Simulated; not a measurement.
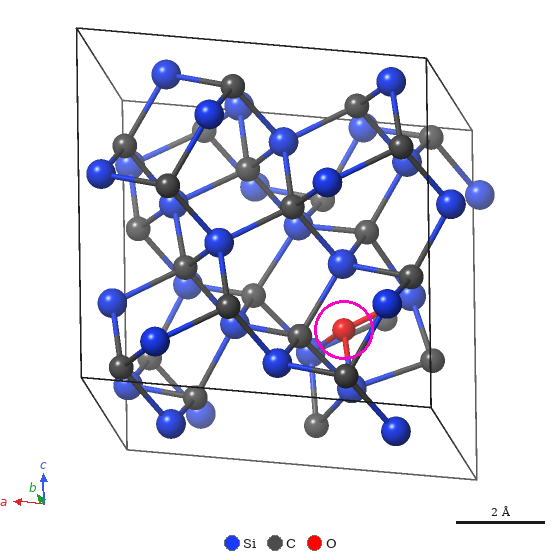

A ball-and-stick rendering, viewed from a general direction. The frame is the supercell; atoms at its boundary are shown with their periodic copies. The host is SiC, in a cell of 48 sites, and the cell carries a charge of -2. A ring marks the defect's site.

**What defect is present?**

An interstitial oxygen atom. It is bonded to three Si in a trigonal pyramidal arrangement at about 1.7 Å.

The atoms were relaxed in the host's cell with DFT PBE, scalar-relativistic, plane waves, PAW.

Timing: the PBE relaxation behind this (49 atoms in its input) took 88 s of wall time on 4 threads of Arm Neoverse V2, with a peak memory of 1.8 GiB. The machine was shared, and the program was a development build.
